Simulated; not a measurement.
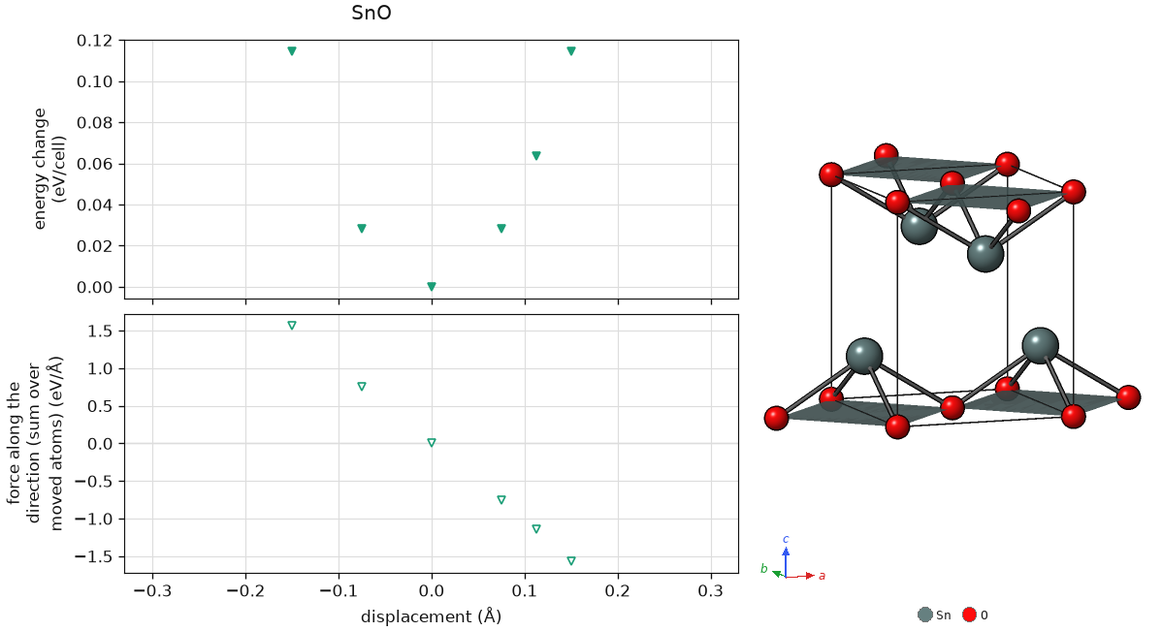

The figure shows the energy change and force along the direction (sum over moved atoms) against displacement for SnO, space group P4/nmm (No. 129). The cell is drawn beside the plot.

The given structure:
```xyz
4
Lattice="3.7704 0.0000 0.0000 0.0000 3.7704 0.0000 0.0000 0.0000 4.5634" Properties=species:S:1:pos:R:3 pbc="T T T"
Sn    0.0000    1.8852    1.1557
Sn    1.8852    0.0000    3.4077
O     0.0000    0.0000    0.0000
O     1.8852    1.8852    0.0000
```

Method: all atoms of one element of a crystal moved along a line, all else fixed, by plane-wave density functional theory with PAW datasets, free energies less that of the undisturbed cell; scalar-relativistic. Level: PBEsol with D3(BJ), no spin polarisation.

wave cutoff 420 eV; k mesh 12×12×10; occupations Gaussian; smearing width 0.15 eV; k shift (0, 0, 0) (mesh steps); start relaxed; moved element Sn; direction (0.5774, 0.5774, 0.5774) (Cartesian unit vector).

The points at displacement −0.225, −0.075, 0.15 and 0.3 follow from computed ones by symmetry.

The points at displacement −0.3000 Å, −0.2250 Å, 0.1875 Å, 0.2250 Å, 0.2625 Å and 0.3000 Å are left out of the plot. What values does the calculation give there?

| displacement (Å) | energy change (eV/cell) | force along the direction (sum over moved atoms) (eV/Å) |
| --- | --- | --- |
| −0.3000 | 0.4931 | 3.60 |
| −0.2250 | 0.2657 | 2.50 |
| 0.1875 | 0.1813 | −2.01 |
| 0.2250 | 0.2657 | −2.50 |
| 0.2625 | 0.3690 | −3.02 |
| 0.3000 | 0.4931 | −3.60 |

Run times: 8 of the runs behind this (PBEsol+D3(BJ) single point; inputs of 4 atoms) needed 8.5 to 33 s of wall time each (median 25 s), on one thread of Intel Xeon 6975P-C (Granite Rapids). Launch command: `dft run input.yaml --threads 1 --pin off --max-ram 2560MiB --backend cpu --events-out ev --progress --plain --runs-dir out`. The hosts were shared with other jobs. The program was a development build.
